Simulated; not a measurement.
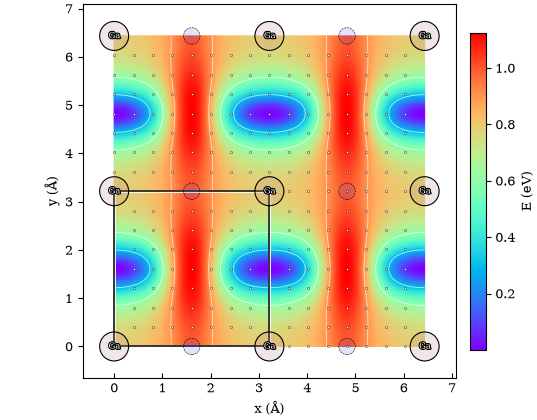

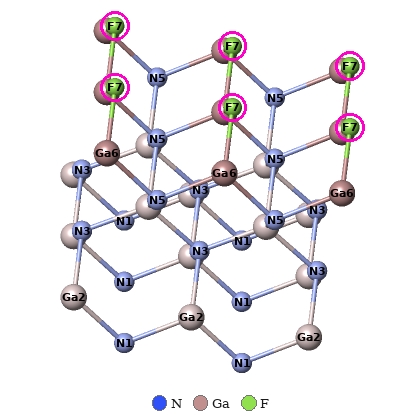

Energy landscape of F on a GaN(100) slab cut from the F-43m phase, its upper half relaxed before the scan (6 atoms of substrate and one adsorbate in a 1 × 1 cell). F is moved over the surface cell; relaxed at each place: the height of the adsorbate's atoms; substrate rigid; the origin of the map has the adsorbate above Ga6. Places are given modulo a cell vector. The map is drawn in real space over the plane of the surface. The scan uses an 8 × 8 grid; 25 points were computed and 39 follow by symmetry. Energies are in eV, from the lowest grid point. With one adsorbate in each 1 × 1 cell, its nearest image is 3.2 Å away, so neighbouring adsorbates interact. All numbers below come from DFT PBE, scalar-relativistic, plane waves, PAW. Settings: cutoff 420 eV, k-mesh 8×8×1, gaussian smearing 0.05 eV, spin-polarised.

The picture shows a smooth colour map with a few white contour lines, dots at the grid points, labelled circles for the atoms of the top layer and small ones for the second layer, the outline of one cell of the 2 × 2 shown. Between grid points the surface is interpolated. The second picture is the structure at the lowest point; rings mark the moved atoms.

**Describe this landscape.**

The lowest grid point is at a bridge site between two Ga atoms, (0/8, 4/8) of the cell vectors. The highest grid point, a fourfold hollow over a third-layer Ga atom, (4/8, 4/8) of the cell vectors, lies 1.13 eV above the lowest. On the interpolated surface the easiest way out of the lowest well to its copy in the next cell or period passes a barrier of about 0.78 eV. At the lowest point the adsorbate has 2 Ga at 1.96 Å as nearest neighbours, at the highest 4 Ga at 2.47 Å. Its relaxed height above the top atom is 1.12 Å at the lowest and 0.97 Å at the highest point.

The whole map (25 points run) took 31 min on 2 threads of AMD EPYC 9R45 96-Core Processor (Zen 5), with other jobs on the host.
